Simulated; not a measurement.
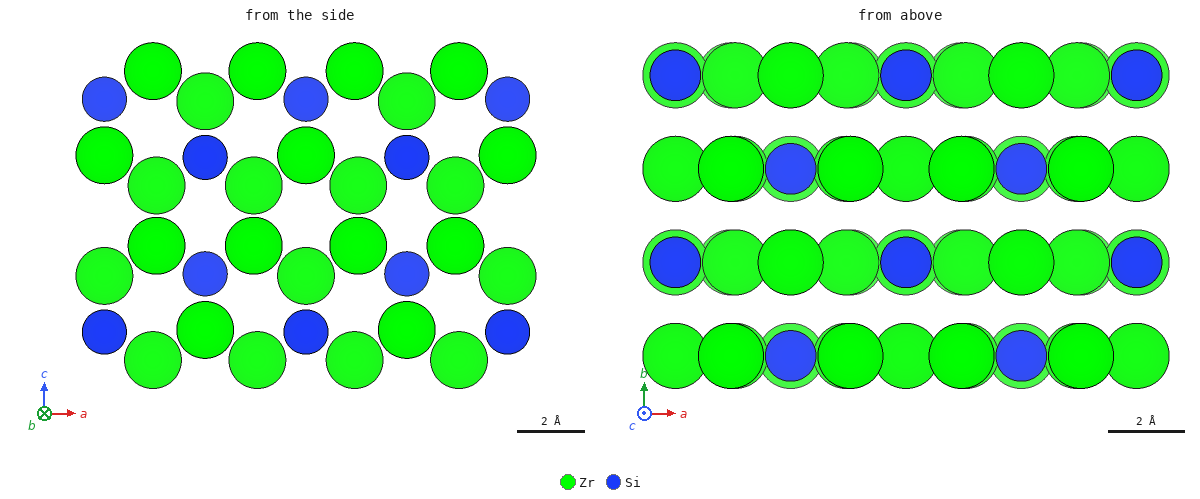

A spheres-only picture of a periodic slab, seen from the side and from above. The surface normal points up in side views; the vacuum is left out. 2×2 cells are drawn in the plane, with atoms at the edges repeated.

The cell holds 12 Zr, 4 Si.

Question: Which elements lie outermost on each side?

Answer: The top face ends in Zr, the bottom face in Zr. The two faces are alike.

Question: Give the thickness from the bottom atom to the top atom.

Answer: About 9 Å from the lowest to the highest atom.

Question: How are the atomic planes stacked?

Answer: Eight planes: Zr / ZrSi / ZrSi / Zr / Zr / ZrSi / ZrSi / Zr.

It goes back to a structure listed in the Materials Project. The crystal was then opened or pressed together across a cut. A calculation with the program used it as input.

The r2SCAN single point behind this (16 atoms in its input) needed 3.6 min on 2 threads of virtual AMD Turin (Zen 5), with a peak memory of 3.4 GiB. The host was shared with other jobs. The program was a development build.
